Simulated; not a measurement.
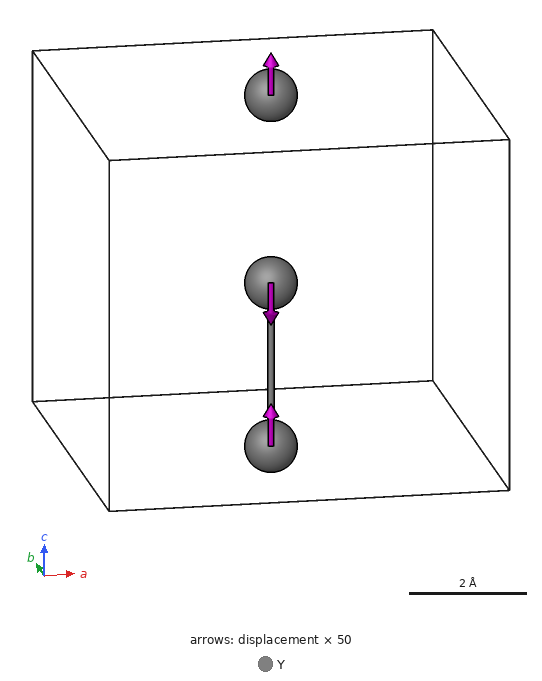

This is a relaxation of a wire of composition Y. The starting structure is drawn; purple arrows show the displacements (the part carried along by the change of the cell is left out), magnified 50 times.

The picture is a ball-and-stick view of the cell of the calculation, with the vacuum cut short, seen slightly off an axis.

Case: dimerised chain of atoms.

Computed with DFT PBEsol, scalar-relativistic, plane waves, PAW. Settings: plane-wave cutoff 420 eV; k-point mesh 1 × 1 × 11; occupations gaussian; smearing width 0.05 eV; collinear spin; cell relaxed at fixed a, b, alpha, beta, gamma; force threshold 0.01 eV/Å; at most 45 steps.

### What happened in the run?

The largest moves relative to the structure's centre, 0.016 Å, are those of Y atoms. Along the periodic axis the drawn cell goes c 6.265 → 6.056 Å (−3.3 %). Near-neighbour distances that change, for instance: Y–Y 2.913 → 2.785 Å, Y–Y 3.352 → 3.271 Å. The energy falls by 40.4 meV per cell of the calculation in 4 accepted moves (5 points after the start). Largest force component: 0.26 eV/Å at the start, 0.0067 eV/Å at the end. The SCF was repeated once at an unchanged geometry on a basis and grid sized afresh for the cell, which shifted the energy by less than 0.05 meV per cell of the calculation at most. The run took 58 s on 2 threads of AMD EPYC 7R43 64-Core Processor (Zen 3), on a shared host, peak memory 0.72 GiB.

Limits of the set-up: the k-point mesh may be coarse for a cell with partly filled bands.
